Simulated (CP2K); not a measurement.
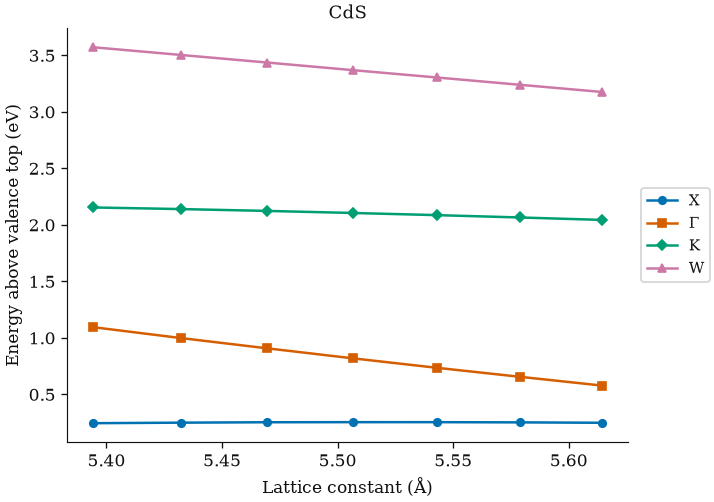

Lowest conduction level at each named k point, counted from the valence-band top at L.

System: rocksalt CdS, space group Fm-3m, 2 atoms in the primitive cell. The cell is scaled uniformly. Level of theory: PBE, POTENTIAL_UZH Cd GTH-PBE-q12, S GTH-PBE-q6; TZVP-MOLOPT-PBE-GTH basis, no spin polarisation, no spin-orbit coupling, 8×8×8 k mesh; code CP2K.

**How does each level move from a = 5.394 Å to a = 5.614 Å?**

X stays within 0.01 eV, Γ falls by 0.52 eV, K falls by 0.11 eV and W falls by 0.39 eV.

**What are the deformation potentials dE/d ln V?**

Straight lines against ln V have slopes of 0.0 eV at X, −4.3 eV at Γ, −0.9 eV at K and −3.3 eV at W.

**Which of these conduction levels is lowest, and does that change?**

The lowest is the one at X, over the whole range, so among these points the gap stays indirect.

The values:
| cell | X (eV) | Γ (eV) | K (eV) | W (eV) |
| --- | --- | --- | --- | --- |
| a = 5.394 Å | 0.25 | 1.10 | 2.15 | 3.57 |
| a = 5.432 Å | 0.25 | 1.00 | 2.14 | 3.50 |
| a = 5.470 Å | 0.25 | 0.91 | 2.12 | 3.44 |
| a = 5.506 Å | 0.25 | 0.82 | 2.11 | 3.37 |
| a = 5.543 Å | 0.25 | 0.74 | 2.09 | 3.30 |
| a = 5.579 Å | 0.25 | 0.66 | 2.07 | 3.24 |
| a = 5.614 Å | 0.25 | 0.58 | 2.04 | 3.18 |

The basis of atomic orbitals isn't converged, which shifts gaps and empty levels. LDA, GGA and most meta-GGA functionals understate gaps. The usual form of CdS is wurtzite or zincblende.

Cost: 7 timed runs behind this (PBE single point; inputs of 2 atoms) took 26 to 41 s of wall time each (median 28 s), on one thread of Intel Xeon Platinum 8488C (Sapphire Rapids). Launch command of the longest: `OMP_NUM_THREADS=1 cp2k.psmp -i cds_eos.inp -o cds_eos.out`. The hosts were shared with other jobs.
